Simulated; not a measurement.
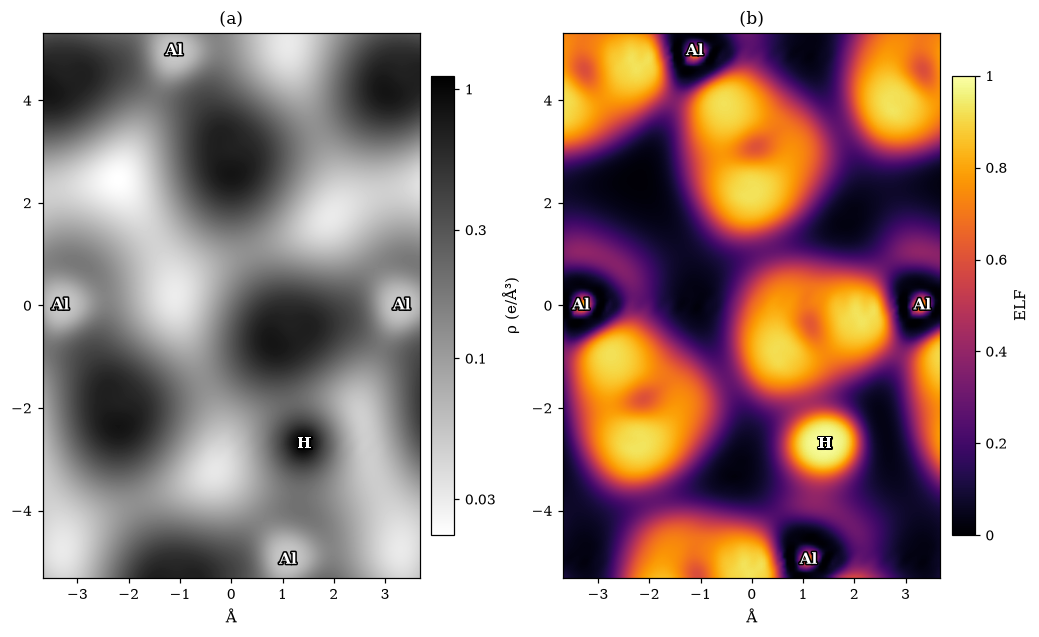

*Al$_{6}$P$_{6}$H (cell charge +1, with a compensating background) (cell with a defect). (a) valence pseudo-density; (b) ELF on the (101̄) plane of the calculation cell.*

Not relaxed (largest force 0.9 eV/Å); PAW files of the earlier set (soft_1).

These are results of DFT LDA, scalar-relativistic, plane waves, PAW, not measurements.

Core electrons are frozen (PAW), and the valence fields are smoothed inside the atomic spheres.

Input file:

```
crystal:
  lattice:
    - [-5.4338979872, -2.7169489936, -2.7169489936]
    - [-2.7169489936, -5.4338979872, 2.7169489936]
    - [-5.4338979872, 2.7169489936, 2.7169489936]
  atoms:
    - { symbol: Al, position: [0.6666666667, 0.6666666667, 0.0] }
    - { symbol: Al, position: [0.3333333333, 0.3333333333, 0.0] }
    - { symbol: Al, position: [0.0, 0.0, 0.0] }
    - { symbol: Al, position: [0.8333333333, 0.3333333333, 0.5] }
    - { symbol: Al, position: [0.5, 0.0, 0.5] }
    - { symbol: Al, position: [0.1666666667, 0.6666666667, 0.5] }
    - { symbol: P, position: [0.5416666667, 0.6666666667, 0.375] }
    - { symbol: P, position: [0.2083333333, 0.3333333333, 0.375] }
    - { symbol: P, position: [0.875, 0.0, 0.375] }
    - { symbol: P, position: [0.7083333333, 0.3333333333, 0.875] }
    - { symbol: P, position: [0.375, 0.0, 0.875] }
    - { symbol: P, position: [0.0416666667, 0.6666666667, 0.875] }
    - { symbol: H, position: [-0.0902820132, 0.5555555556, 0.2152791896] }
total_charge: 1
basis:
  ecutwfc: 420
kpoints:
  mp_grid: { grid: [4, 4, 4] }
hamiltonian:
  xc: lda
  pseudopotentials: { kind: paw, paw: { folder: soft_1 } }
scf:
  occupations: { method: gaussian, width: 0.05 }
output:
  forces: true
  stress: true
  eigenvalues: true
  write_density: true
  write_potential: true
  elf: true
  volumetric_format: npy
```

Command:

```sh
dft run input.yaml --threads 4 --pin off --max-ram 8192MiB --backend cpu --events-out ev --progress --plain --runs-dir out
```

Interpret the plot.

Answer. The plane passes through Al and H nuclei.
Atoms just off the plane (P, 0.6 Å away) can leave unmarked features too.
Al–H (2.28 Å): ρ at the midpoint is about 0.19 e/Å³; the ELF climbs to about 1 towards the hydrogen.
Between the atoms the lowest density in this plane is 0.02 e/Å³.

Time and hardware: the LDA single point behind this (13 atoms in its input) took 16 s (wall time) on 4 threads of Arm Neoverse N1, with a peak memory of 0.61 GiB. The host was shared with other jobs. The program was a development build.
